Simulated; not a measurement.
**MoW: densities and their changes**

Space group Cmmm; the calculation finds a residual pressure of about 2 GPa at this fixed cell. The cell comes from a database of computed structures, not from a measurement.

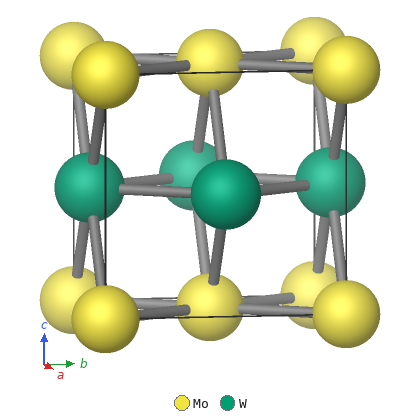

The conventional cell.

Input file:

```
crystal:
  lattice:
    - [1.5792827, -2.23429939, 0.0]
    - [1.5792827, 2.23429939, 0.0]
    - [0.0, 0.0, 4.48659404]
  atoms:
    - { symbol: Mo, position: [0.0, 0.0, 0.0] }
    - { symbol: W, position: [0.5, 0.5, 0.5] }
basis:
  ecutwfc: 500
  fft_grid_basis: typed
kpoints:
  mp_grid: { grid: [14, 14, 8] }
hamiltonian:
  xc: pbe
scf:
  occupations: { method: gaussian, width: 0.05 }
output:
  forces: true
  stress: true
  eigenvalues: true
  bader: true
  write_density: true
  volumetric_format: npy
  elf: true
```

Run with:

```sh
dft run input.yaml --threads 1 --pin off --max-ram 2560MiB --backend cpu --events-out ev --progress --plain --runs-dir out
```

The picture shows the conventional cell (a = 3.16 Å, b = 4.47 Å, c = 4.49 Å, α = 90.00°, β = 90.00°, γ = 90.00°).

Method: DFT PBE, scalar-relativistic, plane waves, PAW.

Core electrons are frozen (PAW), so the maps are meaningful between the atoms, not at the nuclei.

### 1. Bonding charge

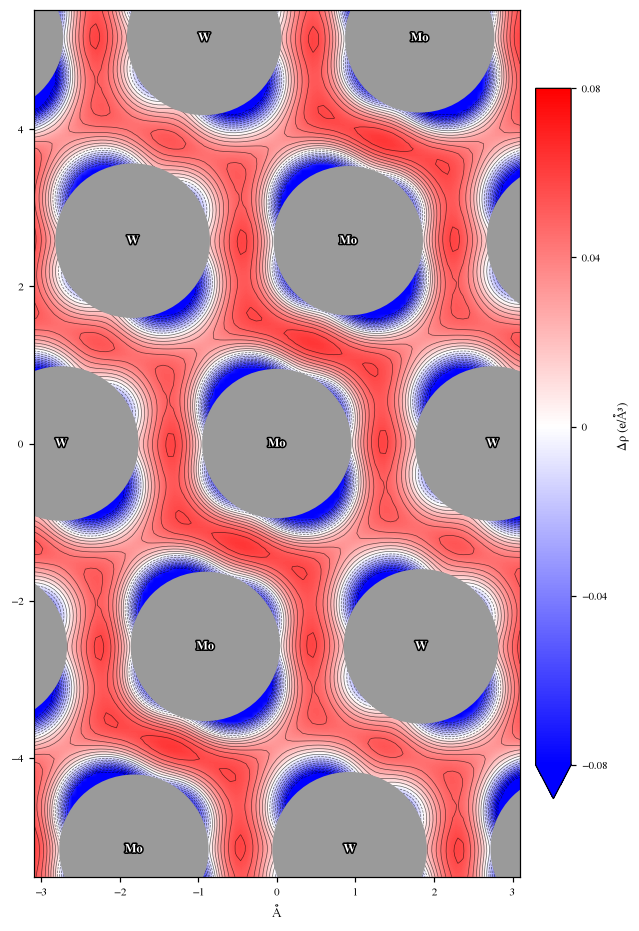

*Deformation density (self-consistent density less superposed neutral spherical atoms): a map on the (111) plane of the conventional cell, with grey discs over the atomic cores. Cores are masked to 1.0 Å (Mo) and 1.0 Å (W).*

Describe the bonding charge.

Mo–Mo (2.74 Å): Δρ is +0.06 e/Å³ at the midpoint.
- W–W (2.74 Å): Δρ is +0.05 e/Å³ at the midpoint.
- Mo–W (2.74 Å): Δρ is +0.06 e/Å³ at the midpoint.
- Over the whole cell, outside the masked cores, the largest gain, 0.06 e/Å³, lies 1.4 Å from a molybdenum nucleus, and the largest loss lies at the edge of the masked core of Mo.
- The rearranged charge, half the integral of |Δρ|, is about 0.38 e an atom.
- Bader charges: Mo +0.08 and W −0.08 e. Among metals such charges hang on how the charge between the atoms is shared out.

### 2. States by energy

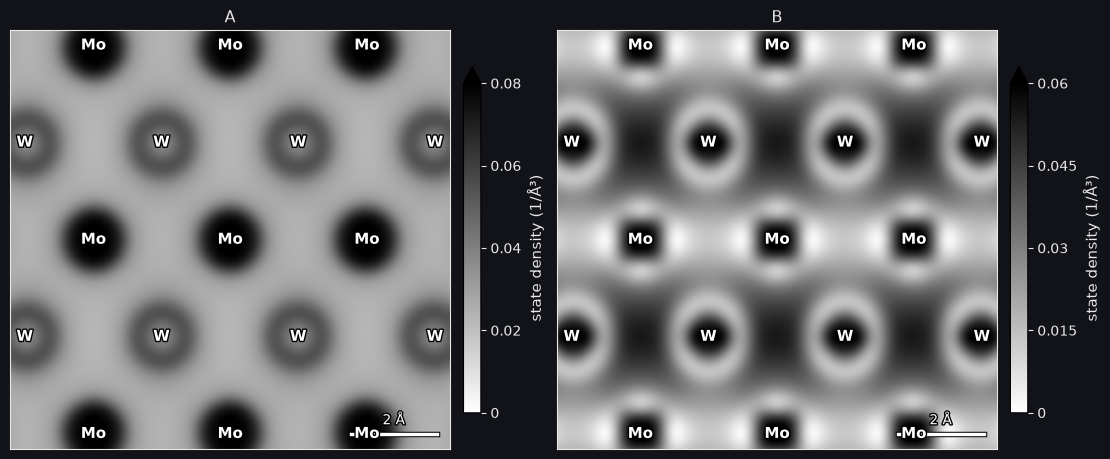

MoW: densities of the states in two energy windows, on the (010) plane of the conventional cell.

The windows, about the Fermi level, are −8.7 to −5.8 eV and −5.8 to −2.9 eV. Which panel shows which?

Panel A: −5.8 to −2.9 eV, the middle third of the occupied valence band, mainly Mo 4d (45 %) and W 5d (45 %).
Panel B: −8.7 to −5.8 eV, the lower third of the occupied valence band, mainly W 6s (45 %), Mo 5s (25 %) and Mo 4d (15 %).
The characters are Löwdin shares on a minimal set of atomic orbitals.

### 3. Change of volume

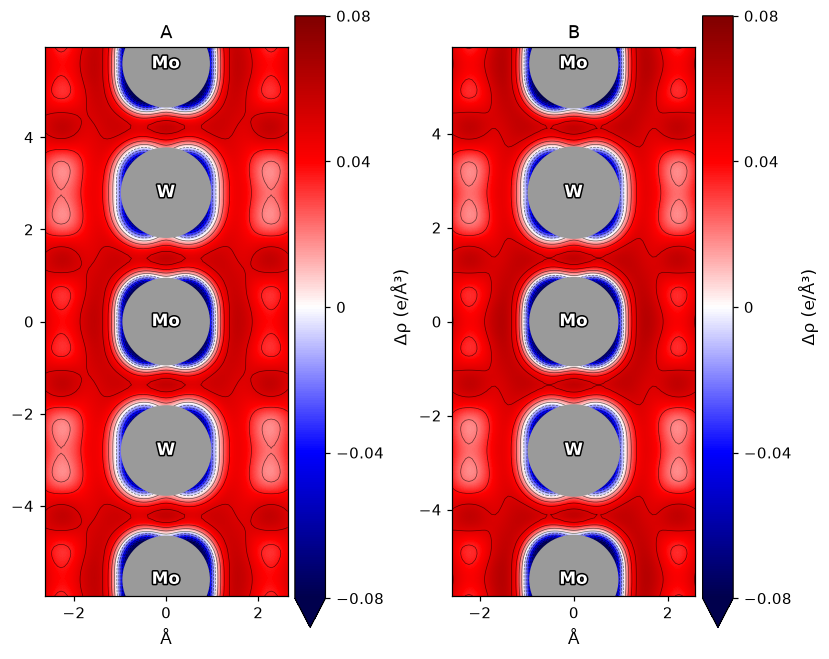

MoW: deformation density on the (101) plane of the conventional cell at two volumes, with the same fractional coordinates and one colour scale. Grey discs cover the cores. Panel A has 106 % of the volume of panel B.

How do bonds, bonding charge and pressure respond to this change of volume?

From B to A, Mo–W goes from 2.74 to 2.80 Å, and Δρ at its midpoint stays at +0.06 e/Å³.
- The pressure is 2 GPa in B and −13 GPa in A.
- The rearranged charge is 0.38 e an atom in B and 0.39 e in A.

### 4. Moving an atom

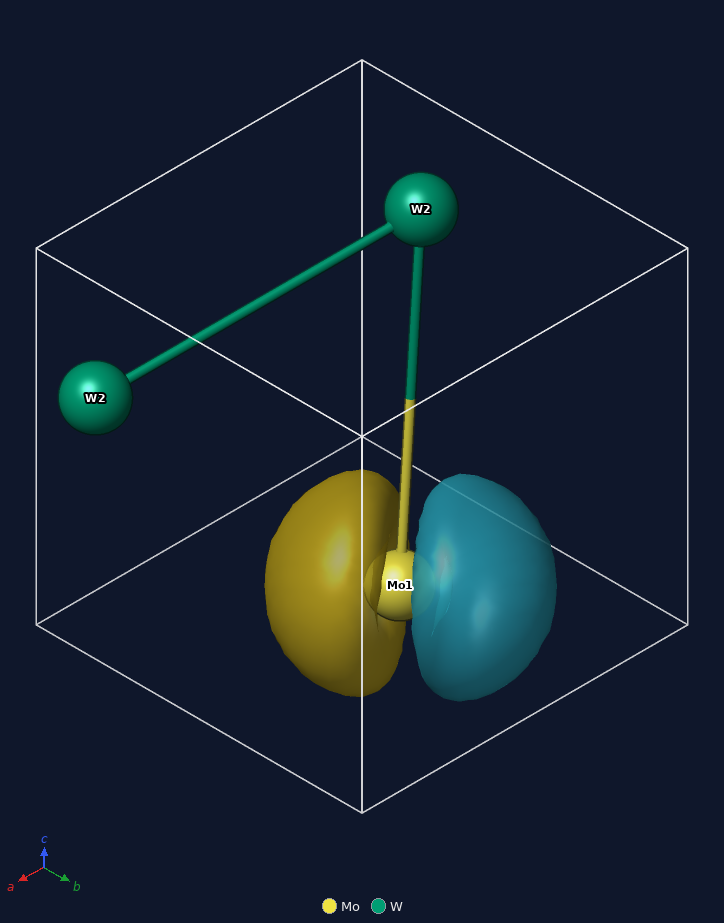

MoW: one atom of the 2-atom cell (and its periodic copies) was moved a little. Density after less density before, yellow at +0.4 and cyan at −0.4 e/Å³, seen along [111]; cell a = 2.74 Å, b = 2.74 Å, c = 4.49 Å, α = 90.00°, β = 90.00°, γ = 109.49°. The lobes lie largely inside the PAW sphere, where the density is a smoothed one.

Which atom moved, and which way?

Mo1 moved towards the yellow lobe, to the left in the picture. In the run the shift was 0.15 Å roughly along [1 −2 0] in the axes of the cell drawn.

What restoring force does the calculation give for this move?

The force on it changes by 0.97 eV/Å along the move, against it: a stiffness of about 6.5 eV/Å² for this sublattice shift.

### 5. Putting it together

The two pressures give a mean stiffness −ΔP/Δln V of about 259 GPa over this range, with the atoms held at their fractional positions.

Time and hardware: 4 timed runs behind this (inputs of 2 atoms) took 10 to 64 s of wall time each, on one thread of Arm Neoverse V1. The hosts were shared, and the program was a development build.
